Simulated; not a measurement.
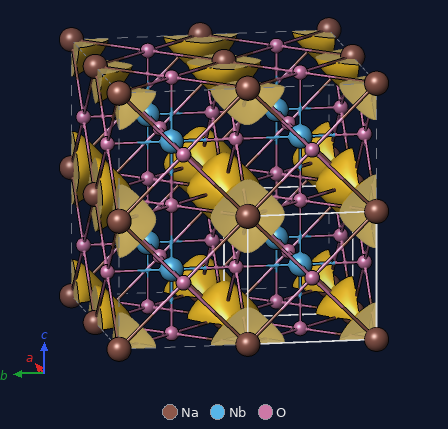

Bond-valence mismatch map for Na+ in NaNbO3 (Pm-3m, No. 221): the yellow surface encloses the points where |V − 1| < 0.6 v.u. (2×2×2 cells, view from a free direction). Pale faces close the region where the drawn box cuts it.

At each point the valence sum V of a Na+ ion is computed from the anions within 5 Å (s = exp((R0 − d)/b), R0 fitted to published crystal structures with b = 0.37 Å; R0: Na+–O 1.774 Å). Points too close to the other cations are excluded (2.4 Å from Nb). The other Na+ ions are ignored. This is an empirical screen for pathways, not an energy calculation.

Origin of the cell: the input geometry of an electronic-structure calculation (not necessarily at equilibrium).

```yaml
crystal:
  lattice:
    - [3.97622, 0.00000, 0.00000]
    - [0.00000, 3.97622, 0.00000]
    - [0.00000, 0.00000, 3.97622]
  atoms:
    - { symbol: Na, position: [0.00000, 0.00000, 0.00000] }
    - { symbol: Nb, position: [0.50000, 0.50000, 0.50000] }
    - { symbol: O, position: [0.50000, 0.50000, 0.00000] }
    - { symbol: O, position: [0.00000, 0.50000, 0.50000] }
    - { symbol: O, position: [0.50000, 0.00000, 0.50000] }
```

Q: How are the low-mismatch regions connected (counting the regions that come within 0.6 Å of a Na site)?

A: No path at this level: the regions are isolated pockets that do not connect across cells.

Q: At which mismatch do paths open?

A: No path opens below 0.7 v.u. These are grid estimates, good to about 0.1 v.u.

Q: What is the valence sum at the Na sites themselves?

A: 0.73 v.u., against the formal 1.

Timing: the PBE single point behind this (40 atoms in its input) took 2.6 s of wall time on 4 threads of Intel Xeon Platinum 8259CL (Skylake/Cascade Lake), with a peak memory of 0.86 GiB. Launch command: `dft run input.yaml --threads 4 --pin off --max-ram 6144MiB --backend cpu --events-out ev --progress --plain --runs-dir out`. The host was shared, so the time is rough. The program was a development build.
